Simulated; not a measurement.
Single-point calculation of TaN (part 1 of 4)

TaN (P6₃/mmc, 4 atoms in the cell), computed with DFT PBEsol+U, scalar-relativistic, plane waves, PAW, Ueff = 4 eV on Ta atom 1 d; Ueff = 4 eV on Ta atom 2 d, spin-polarised.

The structure derives from an entry of the Crystallography Open Database. It belongs to a series of runs on one base structure; here: from atoms, default search. Figures and captions count atoms from 1; the log counts them from 0 in places.

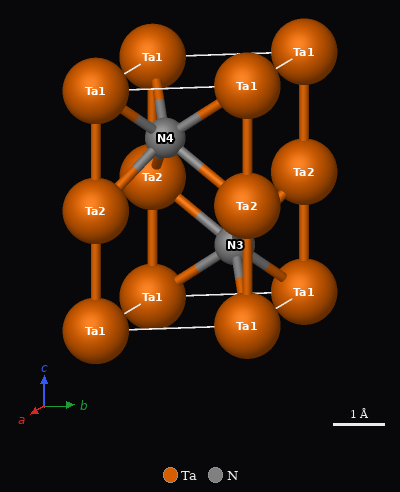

The structure (ball-and-stick view of the cell of the calculation, seen slightly off an axis; atoms are numbered from 1 in the order of the input). Near neighbours in the crystal (not all of them lie inside the picture): Ta has 6 N at 2.15 Å and 2 Ta at 2.46 Å; N has 6 Ta at 2.15 Å.

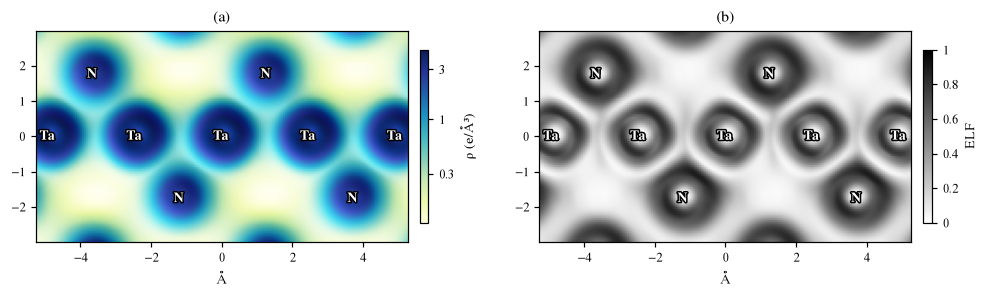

(a) valence pseudo-density; (b) ELF on the (110) plane of the conventional cell. The plane passes through Ta and N nuclei. Ta–N (2.15 Å): ρ at the midpoint is about 0.62 e/Å³; the ELF is about 0.15 at the midpoint (no shared pair; the contact is polar). Ta–Ta (2.46 Å): ρ at the midpoint is about 0.62 e/Å³; the ELF is about 0.30 at the midpoint (no shared electron pair). Away from the nuclei the density in this plane falls to 0.1 e/Å³ at its lowest. The strong features right at Ta lie inside the PAW spheres (semicore, d or f shells) and say nothing about bonding. The plotted fields are those of the smooth pseudo-waves, so they aren't physical inside the PAW spheres.

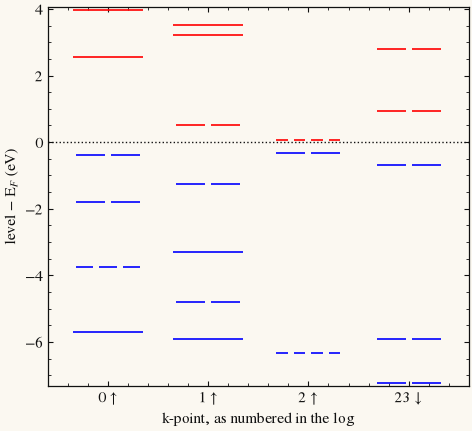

Kohn–Sham levels near the Fermi level (dotted) at the few k-points that the log prints; levels within 0.02 eV of each other stand side by side. The system is metallic on the full mesh.

These pictures come from the run below.

## Input file
```yaml
crystal:
  lattice:
    - [3.04800184, 0.0, 0.0]
    - [-1.52400092, 2.63964703, 0.0]
    - [0.0, 0.0, 4.91799978]
  atoms:
    - { symbol: Ta, position: [0.0, 0.0, 0.0], spin: 2.0 }
    - { symbol: Ta, position: [0.0, 0.0, 0.5], spin: 2.0 }
    - { symbol: "N", position: [0.3333333333, 0.6666666667, 0.25] }
    - { symbol: "N", position: [0.6666666667, 0.3333333333, 0.75] }
basis:
  ecutwfc: 420
  ecutrho_ratio: 4
kpoints:
  mp_grid: { grid: [7, 7, 4] }
hamiltonian:
  xc: pbesol
  hubbard:
    sites: [{ site: 0, l: d, u_eff: 4.0 }, { site: 1, l: d, u_eff: 4.0 }]
scf:
  occupations: { method: gaussian, width: 0.05 }
output:
  forces: true
  stress: true
  eigenvalues: true
  populations: true
  hubbard: { sites: [{ site: 0, l: d }, { site: 1, l: d }] }
  write_density: true
  write_potential: true
  elf: true
  volumetric_format: npy
magnetization:
  spin_polarized: true
```

Launch command:
```bash
dft run input.yaml --threads 2 --pin off --max-ram 3072MiB --backend cpu --events-out ev --progress --plain --runs-dir out
```

## What the program printed
```
Ta: projections on atomic orbitals take those of the free atom [Kr 4d10 4f14] 5s2 5p6 5d3 6s2, of charge +0.00 (hamiltonian.pseudopotentials.projection_atoms); the dataset's partial waves leave at most 6.0e-5 of an orbital's norm unspanned inside its sphere
N: projections on atomic orbitals take those of the free atom [He] 2s2 2p3, of charge +0.00 (hamiltonian.pseudopotentials.projection_atoms); the dataset's partial waves leave at most 9.3e-9 of an orbital's norm unspanned inside its sphere
Engine: dft, aarch64-unknown-linux-gnu
Pseudopotentials: kind: paw
Pseudopotential: Ta, paw, valence charge 13, recommended cutoff 420 eV (normal), Ta.paw
Pseudopotential: N, paw, valence charge 5, recommended cutoff 420 eV (normal), N.paw
Functional definition: PBEsol
  exchange = pbesol_x
  correlation = pbesol_c
Crystal: 4 atoms, lattice volume = 39.569 Å³
Basis set: ecut = 420 eV, 785 PW (Γ), exchange–correlation on 48×48×72 points (8 copies of the dense FFT grid, shifted against one another)
Bands: 24, of which v1, the nominal top of the filled ones, is band 18 counted from 1 (17 counted from 0)
Symmetry: 24 space group operations
Space group: P63/mmc (ITA 194), of the structure as read, at distance tolerance 3.4e-5 Å
Magnetic group: BNS 194.263 (UNI 1493), of the structure as read, at distance tolerance 3.4e-5 Å
k-points: 24 of 196
Non-local potential: Ta, projectors of the file, l = 0: 3, l = 1: 2, l = 2: 2, l = 3: 1
Non-local potential: N, projectors of the file, l = 0: 2, l = 1: 2, l = 2: 1
PAW form: soft (Blöchl's): semilocal exchange-correlation on the pseudo side does not see the compensation charge
PAW frozen core: Ta, regenerated for the run's functional, and the local potential with it (the file was generated under x = pbe(κ = 0.804, μ = 0.2195149727645171), c = pbe(β = 0.06672455060314922))
PAW frozen core: N, regenerated for the run's functional, and the local potential with it (the file was generated under x = pbe(κ = 0.804, μ = 0.2195149727645171), c = pbe(β = 0.06672455060314922))
PAW one-centre angular grid: Ta, 590 points (default); XC on 64 Gauss nodes
PAW one-centre angular grid: N, 110 points (default); XC on 64 Gauss nodes
Initial density: superposition of atomic densities (chi_scale 0.1, normalization cell, long waves kept (reshape's long-wave potential 0.00 eV rms))
Starting moments: Σ|m| = 4 μB on 2 of 4 sites
Initial wavefunctions: pseudopotential atomic-orbital guess
Functional: x = pbesol(κ = 0.804, μ = 0.12345679012345678), c = pbesol(β = 0.046)
SCF iter   1: F=—  HF=-20361.419600 eV  |F-HF|=—  |Δ(HF+E_count)|=         —  Δρ=7.93e-2 (↑6.86e-2 ↓7.93e-2)  dr2=2.05e0  dr2_m=1.52e0  M=2.010 μB ∫|m|=2.211 μB  β_m=0.30  ethr=3.10e-3  ⟨swp⟩=6.0  Hψ=5289  notcnv=0
preconditioner: auto → Kerker (q_TF=auto, 2.686 Å⁻¹)  [metal: Δε(μ)=0.021 eV  Ē_g=11.605 eV  σ=0.050 eV  W_gap=0.23  n_scr=10 (ndim 8)  ℏωp=26.4 eV  f_vac=0.000  D(μ)=2.59/eV (n_scr^D=22)]
spin=Collinear: Kerker preconditioning applied to the charge; magnetization (m = ρ↑ − ρ↓) channel mixes plain (no charge-response kernel on spin).
SCF iter   2: F=—  HF=-20361.844941 eV  |F-HF|=—  |Δ(HF+E_count)|=   4.25e-1  Δρ=5.81e-2 (↑4.90e-2 ↓5.81e-2)  dr2=8.50e-1  dr2_m=8.33e-1  M=1.837 μB ∫|m|=2.010 μB  β_m=0.30  ethr=3.10e-3  ⟨swp⟩=2.0  Hψ=1695  notcnv=0  defer=57
preconditioner: auto → none  [insulator: Δε(μ)=0.121 eV  Ē_g=11.373 eV  σ=0.050 eV  W_gap=0.56  n_scr=10 (ndim 8)  ℏωp=26.4 eV  f_vac=0.000  D(μ)=2.53/eV (n_scr^D=22)  ε∞_Penn≈6.4]
SCF iter   3: F=—  HF=-20362.058356 eV  |F-HF|=—  |Δ(HF+E_count)|=   2.13e-1  Δρ=3.84e-2 (↑3.49e-2 ↓3.84e-2)  dr2=8.82e-2  dr2_m=4.57e-1  M=1.715 μB ∫|m|=1.858 μB  β_m=0.30  ethr=2.36e-3  ⟨swp⟩=2.1  Hψ=1714  notcnv=0  defer=60
SCF iter   4: F=—  HF=-20362.278473 eV  |F-HF|=—  |Δ(HF+E_count)|=   2.20e-1  Δρ=2.78e-2 (↑2.78e-2 ↓2.70e-2)  dr2=5.90e-3  dr2_m=2.69e-1  M=1.557 μB ∫|m|=1.683 μB  β_m=0.30  ethr=2.45e-4  ⟨swp⟩=3.0  Hψ=2436  notcnv=0  defer=71
SCF iter   5: F=—  HF=-20362.422751 eV  |F-HF|=—  |Δ(HF+E_count)|=   1.44e-1  Δρ=2.09e-2 (↑2.09e-2 ↓2.09e-2)  dr2=3.28e-4  dr2_m=1.59e-1  M=1.430 μB ∫|m|=1.548 μB  β_m=0.30  ethr=1.64e-5  ⟨swp⟩=2.0  Hψ=1906  notcnv=0  defer=71
SCF iter   6: F=—  HF=-20362.510337 eV  |F-HF|=—  |Δ(HF+E_count)|=   8.76e-2  Δρ=1.55e-2 (↑1.54e-2 ↓1.55e-2)  dr2=2.79e-4  dr2_m=8.67e-2  M=1.397 μB ∫|m|=1.488 μB  β_m=0.30  ethr=9.10e-7  ⟨swp⟩=3.0  Hψ=2234  notcnv=0  defer=71
SCF iter   7: F=—  HF=-20362.559802 eV  |F-HF|=—  |Δ(HF+E_count)|=   4.95e-2  Δρ=1.18e-2 (↑1.18e-2 ↓1.16e-2)  dr2=8.38e-5  dr2_m=4.97e-2  M=1.355 μB ∫|m|=1.427 μB  β_m=0.30  ethr=7.74e-7  ⟨swp⟩=3.1  Hψ=2283  notcnv=0  defer=69
Mixer restart at iter 7: flushing history
spin-set hold released at iteration 7 (site moments contracting): the magnetisation degrees of freedom join the quasi-Newton model from the next iteration; the mixer history was flushed
SCF iter   8: F=—  HF=-20362.590290 eV  |F-HF|=—  |Δ(HF+E_count)|=   3.05e-2  Δρ=9.44e-3 (↑9.12e-3 ↓9.44e-3)  dr2=4.12e-4  dr2_m=3.11e-2  M=1.287 μB ∫|m|=1.354 μB  β_m=0.58  ethr=2.33e-7  ⟨swp⟩=3.0  Hψ=2235  notcnv=0  defer=69
SCF iter   9: F=—  HF=-20362.642609 eV  |F-HF|=—  |Δ(HF+E_count)|=   5.23e-2  Δρ=5.09e-3 (↑5.09e-3 ↓1.37e-3)  dr2=1.66e-2  dr2_m=1.43e-3  M=1.191 μB ∫|m|=1.205 μB  β_m=0.50  ethr=2.33e-7  ⟨swp⟩=4.3  Hψ=3313  notcnv=0  defer=69
SCF iter  10: F=—  HF=-20362.639773 eV  |F-HF|=—  |Δ(HF+E_count)|=   2.84e-3  Δρ=1.94e-3 (↑1.27e-3 ↓1.94e-3)  dr2=3.74e-4  dr2_m=8.92e-4  M=1.106 μB ∫|m|=1.126 μB  β_m=0.68  ethr=2.33e-7  ⟨swp⟩=3.2  Hψ=2863  notcnv=0  defer=64
SCF iter  11: F=—  HF=-20362.642288 eV  |F-HF|=—  |Δ(HF+E_count)|=   2.52e-3  Δρ=1.48e-3 (↑1.36e-3 ↓1.48e-3)  dr2=7.86e-5  dr2_m=7.15e-4  M=1.040 μB ∫|m|=1.059 μB  β_m=0.84  ethr=2.33e-7  ⟨swp⟩=2.5  Hψ=2156  notcnv=0  defer=64
SCF iter  12: F=—  HF=-20362.649417 eV  |F-HF|=—  |Δ(HF+E_count)|=   7.13e-3  Δρ=2.53e-3 (↑2.53e-3 ↓2.36e-3)  dr2=1.16e-4  dr2_m=2.13e-3  M=0.845 μB ∫|m|=0.872 μB  β_m=0.92  ethr=2.18e-7  ⟨swp⟩=3.0  Hψ=2322  notcnv=0  defer=64  recentre
SCF iter  13: F=—  HF=-20362.649023 eV  |F-HF|=—  |Δ(HF+E_count)|=   3.94e-4  Δρ=2.46e-3 (↑2.46e-3 ↓2.29e-3)  dr2=1.26e-4  dr2_m=2.00e-3  M=0.857 μB ∫|m|=0.883 μB  β_m=0.96  ethr=2.18e-7  ⟨swp⟩=1.2  Hψ=1165  notcnv=0  defer=59
SCF iter  14: F=—  HF=-20362.641770 eV  |F-HF|=—  |Δ(HF+E_count)|=   7.25e-3  Δρ=1.78e-3 (↑1.67e-3 ↓1.78e-3)  dr2=1.79e-4  dr2_m=1.03e-3  M=1.059 μB ∫|m|=1.074 μB  β_m=0.98  ethr=2.18e-7  ⟨swp⟩=2.7  Hψ=2108  notcnv=0  defer=59
SCF iter  15: F=—  HF=-20362.638818 eV  |F-HF|=—  |Δ(HF+E_count)|=   2.95e-3  Δρ=1.45e-3 (↑9.04e-4 ↓1.45e-3)  dr2=7.64e-4  dr2_m=3.68e-4  M=1.206 μB ∫|m|=1.217 μB  β_m=0.97  ethr=2.18e-7  ⟨swp⟩=2.5  Hψ=2111  notcnv=0  defer=59
SCF iter  16: F=—  HF=-20362.637518 eV  |F-HF|=—  |Δ(HF+E_count)|=   1.30e-3  Δρ=8.76e-4 (↑8.71e-4 ↓8.76e-4)  dr2=1.19e-5  dr2_m=2.71e-4  M=1.247 μB ∫|m|=1.260 μB  β_m=0.60  ethr=2.18e-7  ⟨swp⟩=2.5  Hψ=2202  notcnv=0  defer=59
SCF iter  17: F=—  HF=-20362.634488 eV  |F-HF|=—  |Δ(HF+E_count)|=   3.03e-3  Δρ=2.02e-3 (↑2.02e-3 ↓1.92e-3)  dr2=1.42e-4  dr2_m=1.37e-3  M=1.255 μB ∫|m|=1.272 μB  β_m=0.89  ethr=3.31e-8  ⟨swp⟩=3.1  Hψ=2417  notcnv=0  defer=59  recentre
SCF iter  18: F=—  HF=-20362.637991 eV  |F-HF|=—  |Δ(HF+E_count)|=   3.50e-3  Δρ=8.18e-4 (↑8.18e-4 ↓7.88e-4)  dr2=1.41e-4  dr2_m=2.01e-4  M=1.238 μB ∫|m|=1.250 μB  β_m=0.89  ethr=3.31e-8  ⟨swp⟩=3.1  Hψ=2492  notcnv=0  defer=59
SCF iter  19: F=—  HF=-20362.637881 eV  |F-HF|=—  |Δ(HF+E_count)|=   1.10e-4  Δρ=8.08e-4 (↑8.08e-4 ↓7.84e-4)  dr2=9.40e-6  dr2_m=2.27e-4  M=1.241 μB ∫|m|=1.253 μB  β_m=0.94  ethr=3.31e-8  ⟨swp⟩=2.2  Hψ=1664  notcnv=0  defer=58
SCF iter  20: F=—  HF=-20362.638462 eV  |F-HF|=—  |Δ(HF+E_count)|=   5.81e-4  Δρ=7.08e-4 (↑7.08e-4 ↓6.84e-4)  dr2=2.47e-5  dr2_m=1.70e-4  M=1.220 μB ∫|m|=1.232 μB  β_m=0.24  ethr=2.61e-8  ⟨swp⟩=2.0  Hψ=1971  notcnv=0  defer=58
SCF iter  21: F=—  HF=-20362.638089 eV  |F-HF|=—  |Δ(HF+E_count)|=   3.73e-4  Δρ=7.54e-4 (↑7.54e-4 ↓7.48e-4)  dr2=4.24e-5  dr2_m=1.95e-4  M=1.235 μB ∫|m|=1.247 μB  β_m=0.39  ethr=2.61e-8  ⟨swp⟩=2.1  Hψ=1978  notcnv=0  defer=58
SCF iter  22: F=—  HF=-20362.638877 eV  |F-HF|=—  |Δ(HF+E_count)|=   7.88e-4  Δρ=7.48e-4 (↑7.32e-4 ↓7.48e-4)  dr2=7.77e-5  dr2_m=1.82e-4  M=1.197 μB ∫|m|=1.209 μB  β_m=0.61  ethr=2.61e-8  ⟨swp⟩=2.6  Hψ=2118  notcnv=0  defer=58
SCF iter  23: F=—  HF=-20362.640410 eV  |F-HF|=—  |Δ(HF+E_count)|=   1.53e-3  Δρ=1.24e-3 (↑1.22e-3 ↓1.24e-3)  dr2=2.24e-4  dr2_m=5.01e-4  M=1.111 μB ∫|m|=1.125 μB  β_m=0.69  ethr=2.61e-8  ⟨swp⟩=3.0  Hψ=2311  notcnv=0  defer=58  recentre
SCF iter  24: F=—  HF=-20362.640404 eV  |F-HF|=—  |Δ(HF+E_count)|=   6.80e-6  Δρ=1.24e-3 (↑1.22e-3 ↓1.24e-3)  dr2=2.19e-4  dr2_m=5.01e-4  M=1.111 μB ∫|m|=1.126 μB  β_m=0.35  ethr=2.61e-8  ⟨swp⟩=1.0  Hψ=1118  notcnv=0  defer=58
SCF iter  25: F=—  HF=-20362.638883 eV  |F-HF|=—  |Δ(HF+E_count)|=   1.52e-3  Δρ=7.44e-4 (↑7.21e-4 ↓7.44e-4)  dr2=6.70e-5  dr2_m=1.81e-4  M=1.197 μB ∫|m|=1.209 μB  β_m=0.96  ethr=2.61e-8  ⟨swp⟩=3.0  Hψ=2343  notcnv=0  defer=58
SCF iter  26: F=—  HF=-20362.636648 eV  |F-HF|=—  |Δ(HF+E_count)|=   2.24e-3  Δρ=1.31e-3 (↑1.27e-3 ↓1.31e-3)  dr2=2.39e-4  dr2_m=5.56e-4  M=1.253 μB ∫|m|=1.266 μB  β_m=0.64  ethr=2.61e-8  ⟨swp⟩=3.6  Hψ=2746  notcnv=0  defer=58  recentre
SCF iter  27: F=—  HF=-20362.636864 eV  |F-HF|=—  |Δ(HF+E_count)|=   2.17e-4  Δρ=1.22e-3 (↑1.18e-3 ↓1.22e-3)  dr2=2.01e-4  dr2_m=4.82e-4  M=1.253 μB ∫|m|=1.265 μB  β_m=0.95  ethr=2.61e-8  ⟨swp⟩=2.2  Hψ=1709  notcnv=0  defer=58
SCF iter  28: F=—  HF=-20362.636196 eV  |F-HF|=—  |Δ(HF+E_count)|=   6.68e-4  Δρ=1.48e-3 (↑1.44e-3 ↓1.48e-3)  dr2=3.08e-4  dr2_m=7.10e-4  M=1.254 μB ∫|m|=1.268 μB  β_m=0.05  ethr=2.61e-8  ⟨swp⟩=2.0  Hψ=1874  notcnv=0  defer=58
SCF iter  29: F=—  HF=-20362.637013 eV  |F-HF|=—  |Δ(HF+E_count)|=   8.17e-4  Δρ=1.15e-3 (↑1.11e-3 ↓1.15e-3)  dr2=1.70e-4  dr2_m=4.29e-4  M=1.252 μB ∫|m|=1.264 μB  β_m=0.87  ethr=2.61e-8  ⟨swp⟩=2.2  Hψ=1969  notcnv=0  defer=58
SCF iter  30: F=—  HF=-20362.638003 eV  |F-HF|=—  |Δ(HF+E_count)|=   9.89e-4  Δρ=7.92e-4 (↑7.67e-4 ↓7.92e-4)  dr2=8.88e-5  dr2_m=2.01e-4  M=1.238 μB ∫|m|=1.249 μB  β_m=0.93  ethr=2.61e-8  ⟨swp⟩=2.6  Hψ=2141  notcnv=0  defer=58
SCF iter  31: F=—  HF=-20362.638927 eV  |F-HF|=—  |Δ(HF+E_count)|=   9.24e-4  Δρ=7.64e-4 (↑7.46e-4 ↓7.64e-4)  dr2=7.93e-5  dr2_m=1.90e-4  M=1.194 μB ∫|m|=1.206 μB  β_m=0.97  ethr=2.61e-8  ⟨swp⟩=2.8  Hψ=2219  notcnv=0  defer=58
SCF iter  32: F=—  HF=-20362.637780 eV  |F-HF|=—  |Δ(HF+E_count)|=   1.15e-3  Δρ=8.62e-4 (↑8.33e-4 ↓8.62e-4)  dr2=9.80e-5  dr2_m=2.39e-4  M=1.243 μB ∫|m|=1.255 μB  β_m=0.31  ethr=2.61e-8  ⟨swp⟩=2.9  Hψ=2311  notcnv=0  defer=58
SCF iter  33: F=—  HF=-20362.638505 eV  |F-HF|=—  |Δ(HF+E_count)|=   7.25e-4  Δρ=7.16e-4 (↑6.91e-4 ↓7.16e-4)  dr2=8.98e-5  dr2_m=1.61e-4  M=1.218 μB ∫|m|=1.230 μB  β_m=0.49  ethr=2.61e-8  ⟨swp⟩=2.6  Hψ=2094  notcnv=0  defer=58
SCF iter  34: F=—  HF=-20362.640074 eV  |F-HF|=—  |Δ(HF+E_count)|=   1.57e-3  Δρ=1.14e-3 (↑1.12e-3 ↓1.14e-3)  dr2=1.89e-4  dr2_m=4.24e-4  M=1.127 μB ∫|m|=1.141 μB  β_m=0.29  ethr=2.61e-8  ⟨swp⟩=3.1  Hψ=2423  notcnv=0  defer=58  recentre
SCF iter  35: F=—  HF=-20362.638626 eV  |F-HF|=—  |Δ(HF+E_count)|=   1.45e-3  Δρ=7.21e-4 (↑7.04e-4 ↓7.21e-4)  dr2=7.39e-5  dr2_m=1.69e-4  M=1.212 μB ∫|m|=1.223 μB  β_m=0.28  ethr=2.61e-8  ⟨swp⟩=2.9  Hψ=2370  notcnv=0  defer=58
SCF iter  36: F=—  HF=-20362.638266 eV  |F-HF|=—  |Δ(HF+E_count)|=   3.60e-4  Δρ=7.34e-4 (↑7.11e-4 ↓7.34e-4)  dr2=7.35e-5  dr2_m=1.74e-4  M=1.229 μB ∫|m|=1.240 μB  β_m=0.16  ethr=2.61e-8  ⟨swp⟩=2.0  Hψ=1934  notcnv=0  defer=58
SCF iter  37: F=—  HF=-20362.637646 eV  |F-HF|=—  |Δ(HF+E_count)|=   6.20e-4  Δρ=9.05e-4 (↑8.73e-4 ↓9.05e-4)  dr2=1.02e-4  dr2_m=2.64e-4  M=1.245 μB ∫|m|=1.257 μB  β_m=0.18  ethr=2.61e-8  ⟨swp⟩=2.4  Hψ=2074  notcnv=0  defer=58
SCF iter  38: F=—  HF=-20362.636721 eV  |F-HF|=—  |Δ(HF+E_count)|=   9.25e-4  Δρ=1.29e-3 (↑1.25e-3 ↓1.29e-3)  dr2=2.28e-4  dr2_m=5.35e-4  M=1.253 μB ∫|m|=1.266 μB  β_m=0.01  ethr=2.61e-8  ⟨swp⟩=2.5  Hψ=2104  notcnv=0  defer=58
SCF iter  39: F=—  HF=-20362.637092 eV  |F-HF|=—  |Δ(HF+E_count)|=   3.72e-4  Δρ=1.12e-3 (↑1.08e-3 ↓1.12e-3)  dr2=1.51e-4  dr2_m=4.04e-4  M=1.251 μB ∫|m|=1.264 μB  β_m=0.03  ethr=2.61e-8  ⟨swp⟩=2.5  Hψ=1975  notcnv=0  defer=58
SCF iter  40: F=—  HF=-20362.638340 eV  |F-HF|=—  |Δ(HF+E_count)|=   1.25e-3  Δρ=7.27e-4 (↑7.05e-4 ↓7.27e-4)  dr2=7.43e-5  dr2_m=1.70e-4  M=1.226 μB ∫|m|=1.237 μB  β_m=0.05  ethr=2.61e-8  ⟨swp⟩=2.9  Hψ=2270  notcnv=0  defer=58
SCF iter  41: F=—  HF=-20362.637670 eV  |F-HF|=—  |Δ(HF+E_count)|=   6.70e-4  Δρ=8.99e-4 (↑8.69e-4 ↓8.99e-4)  dr2=1.04e-4  dr2_m=2.61e-4  M=1.245 μB ∫|m|=1.257 μB  β_m=0.02  ethr=2.61e-8  ⟨swp⟩=2.5  Hψ=2093  notcnv=0  defer=58
SCF iter  42: F=—  HF=-20362.638613 eV  |F-HF|=—  |Δ(HF+E_count)|=   9.42e-4  Δρ=7.31e-4 (↑7.04e-4 ↓7.31e-4)  dr2=8.11e-5  dr2_m=1.70e-4  M=1.212 μB ∫|m|=1.224 μB  β_m=0.03  ethr=2.61e-8  ⟨swp⟩=2.7  Hψ=2214  notcnv=0  defer=58
```

Time and hardware: the run behind this (4 atoms in its input) took 87 s of wall time on 2 threads of Arm Neoverse V2, with a peak memory of 0.62 GiB. The host was shared with other jobs. The program was a development build.
